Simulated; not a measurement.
BN (space group P6_3/mmc, No. 194). Coordinates: coordinates from a relaxation at fixed volume with the program, DFT PBE+D3(BJ), scalar-relativistic, plane waves, PAW.

Space group P6_3/mmc (No. 194). a = 2.498 Å, b = 2.498 Å, c = 6.062 Å, α = 90.00°, β = 90.00°, γ = 120.00°

| atom | site | symmetry | x | y | z |
| --- | --- | --- | --- | --- | --- |
| B | 2c | -6m2 | 0.3333 | 0.6667 | 0.2500 |
| N | 2d | -6m2 | 0.3333 | 0.6667 | 0.7500 |

Bonds are taken as B–N below 1.6 Å; no other contact counts. Atoms with one bond or none are removed and atoms with two bonds are replaced by edges, until no such atom is left.

Derive the underlying net.

The result is a uninodal 3-connected, two-periodic (layers) net: B and N are 3-connected nodes. It is the hcb net, known from graphene. The layers lie parallel to (001).

| node | links | point symbol | coordination sequence |
| --- | --- | --- | --- |
| B and N | 3 | 6³ | 3 6 9 12 |

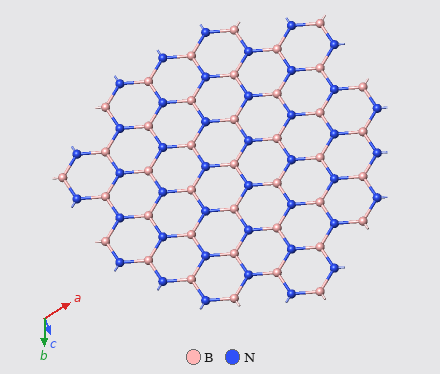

Nodes are coloured by element. One layer is drawn. Short stubs are edges that leave the cut-out.

Time and hardware: a run of the PBE+D3(BJ) fixed-volume relaxation behind this (4 atoms in its input) took 16 s (wall time) on one thread of Arm Neoverse N1. The host was shared with other jobs. The program was a development build.
